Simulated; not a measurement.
# Ti$_{3}$O$_{4}$: what the fields show

```yaml
crystal:
  lattice:
    - [5.82563, 0.00000, 0.00000]
    - [0.00000, -8.06071, 0.00000]
    - [0.00000, 0.00000, -2.96903]
  atoms:
    - { symbol: Ti, position: [0.00000, 0.00000, 0.50000] }
    - { symbol: Ti, position: [0.50000, 0.50000, 0.50000] }
    - { symbol: Ti, position: [0.25000, 0.25000, 0.00000] }
    - { symbol: Ti, position: [0.75000, 0.75000, 0.00000] }
    - { symbol: Ti, position: [0.25000, 0.75000, 0.00000] }
    - { symbol: Ti, position: [0.75000, 0.25000, 0.00000] }
    - { symbol: O, position: [0.26278, 0.50000, 0.97895] }
    - { symbol: O, position: [0.76278, 0.00000, 0.97895] }
    - { symbol: O, position: [0.00000, 0.25888, 0.47895] }
    - { symbol: O, position: [0.50000, 0.75888, 0.47895] }
    - { symbol: O, position: [0.23722, 0.00000, 0.97895] }
    - { symbol: O, position: [0.73722, 0.50000, 0.97895] }
    - { symbol: O, position: [0.00000, 0.74112, 0.47895] }
    - { symbol: O, position: [0.50000, 0.24112, 0.47895] }
```

Space group Cmm2; a structure from a database of computed crystals, not necessarily the ambient phase; changed on purpose from its base cell (all O atoms moved +0.062 Å, as atom 4 along Cartesian [0 0 1]); not relaxed (largest force 0.8 eV/Å); computed without spin polarisation.

Method: DFT PBEsol, scalar-relativistic, plane waves, PAW.

Core electrons are frozen (PAW), and the valence fields are smoothed inside the atomic spheres.

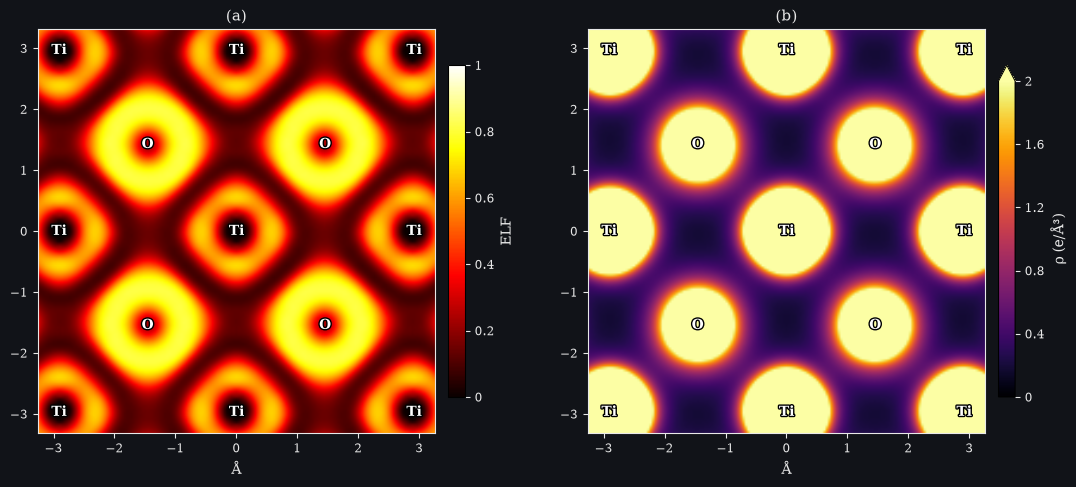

Figure 1. (a) ELF; (b) valence pseudo-density on the (010) plane of the conventional cell.

**What does the map show?**

- Atoms in the plane: Ti and O.
- Ti–Ti (2.91 Å): ρ is about 0.19 e/Å³ halfway; the ELF is about 0.15 at the midpoint: no localised pair shows between them.
- Ti–O (2.04 Å): the density is about 0.54 e/Å³ at the midpoint; the ELF peaks at about 0.80 in the valence shell of O, 0.6 Å from its nucleus, and is about 0.15 at the midpoint (no shared electron pair shows on this line).
- Ti–Ti (2.97 Å): ρ is about 0.18 e/Å³ halfway; the ELF is about 0.10 at the midpoint (no shared electron pair shows on this line).
- Between the atoms the lowest density in this plane is 0.18 e/Å³.
- The features right at Ti lie inside the PAW spheres, where the map follows smoothed inner orbitals and isn't to be read closely.

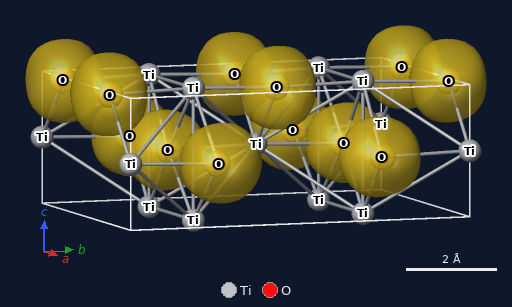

Figure 2. Isosurface of the ELF at 0.6 (yellow), seen slightly off an axis. Core shells and regions of very low density are left out. Sticks mark near contacts.

**Where are the electrons localised?**

At this value the surface marks out eight regions wrapped around O (the valence shell of each), counted in one cell of 14 atoms. Any copies at cell faces, edges or corners count once. Profiles from the grid: Ti–O (1.98 Å): the ELF peaks at about 0.80 in the valence shell of O, 0.6 Å from its nucleus, and is about 0.20 at the midpoint (no localised pair shows between them). Ti–Ti (2.90 Å): the ELF is about 0.15 at the midpoint (no shared electron pair shows on this line).

**Metal or insulator at this level of theory?**

It has no gap at the Fermi level in this calculation; for some compounds with open d or f shells that is a failure of the functional, or of the magnetic order tried, and not a property.

Timing: the PBEsol single point behind this (7 atoms in its input) took 24 s (wall time) on 2 threads of Arm Neoverse V2, with a peak memory of 0.57 GiB. The command was `dft run input.yaml --threads 2 --pin off --max-ram 5120MiB --backend cpu --events-out ev --progress --plain --runs-dir out`. The host was shared with other jobs. The program was a development build.
